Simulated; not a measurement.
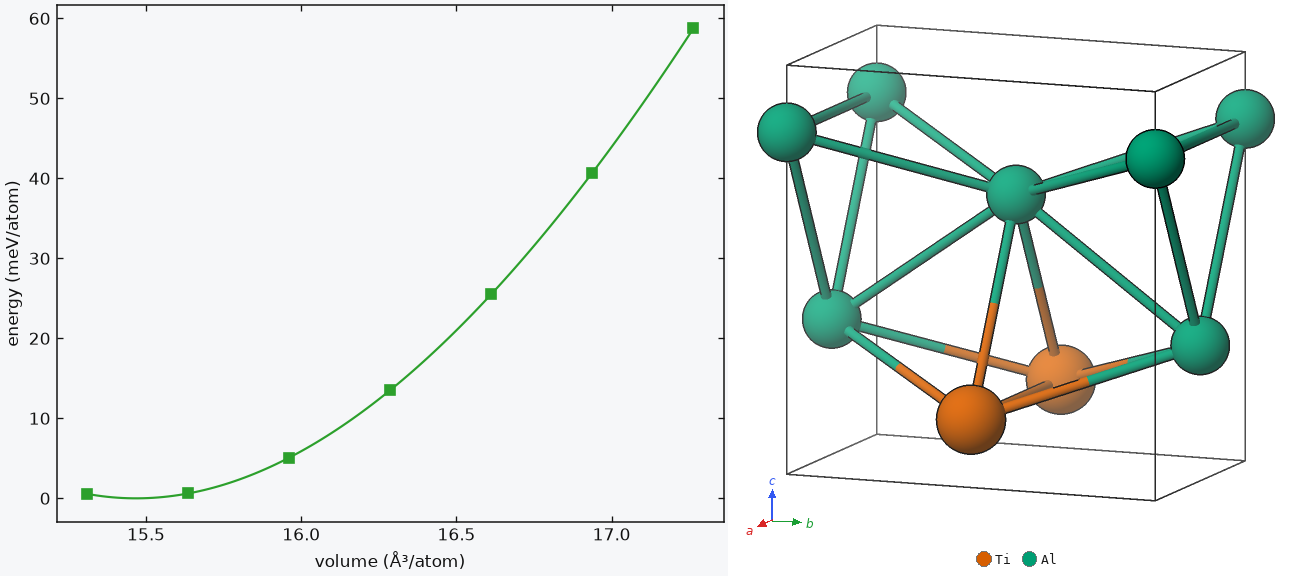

The picture above shows the energy against volume for TiAl₃, space group Pmm2 (No. 25). The conventional cell is drawn beside the plot.

The given structure:
```xyz
4
Lattice="2.8397 0.0000 0.0000 0.0000 4.6813 0.0000 0.0000 0.0000 4.9007" Properties=species:S:1:pos:R:3 pbc="T T T"
Ti    0.0000    2.3406    0.8131
Al    0.0000    0.0000    4.0965
Al    1.4198    0.0000    1.6217
Al    1.4198    2.3406    3.2701
```

Method: plane-wave DFT, no spin polarisation; energies at scaled volumes of the given cell, shape and fractions fixed, counted from the fit's minimum, third-order Birch-Murnaghan fit. Level: LDA.

k mesh 9×6×6; occupations Fermi–Dirac; smearing width 0.05 eV; potentials built-in PAW; wave cutoff 420 eV; density cutoff 1680 eV.

This calculation gives: equilibrium volume 15.47 Å³/atom and bulk modulus 109 GPa.

Now the level changes from LDA to r2SCAN. The second calculation uses wave cutoff 500.0 eV. How do these quantities change?

The equilibrium volume rises from 15.47 to 15.96 Å³/atom (+3.2 %) and the bulk modulus hardly changes (109 and 109 GPa).

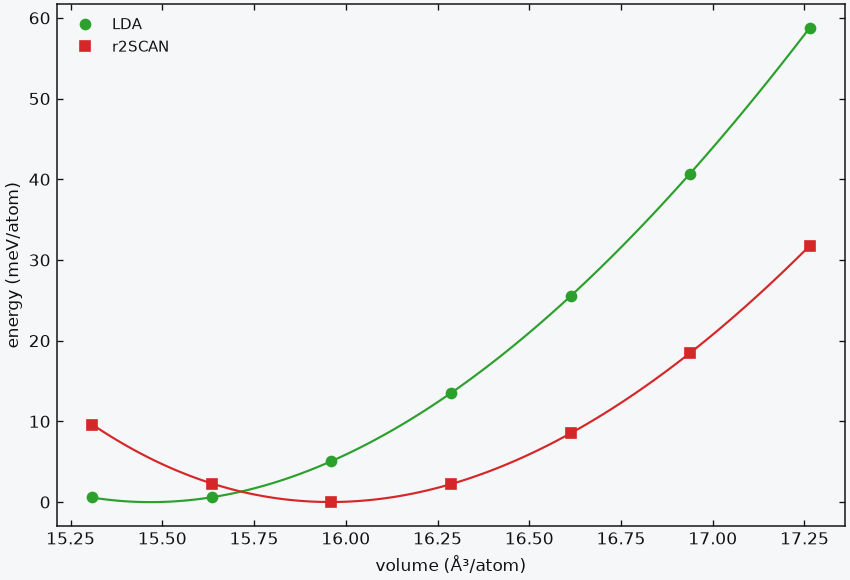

The two results together.

For both, limits of the calculation: the atomic fractions, and in a volume scan the shape, are frozen while scaling, which makes layered, chain and framework solids too stiff.

V0 and the bulk modulus come from third-order Birch–Murnaghan fits.

Wall times with 4 atoms in the input: LDA single point (7 runs), 4 to 4.2 s each; r2SCAN single point (7 runs), 10 to 16 s each; LDA equation of state, 29 s; r2SCAN equation of state, 84 s. They ran on 2 threads of Arm Neoverse V1. This isn't a like-for-like benchmark. The hosts were shared, so the times are rough. The program was a development build.
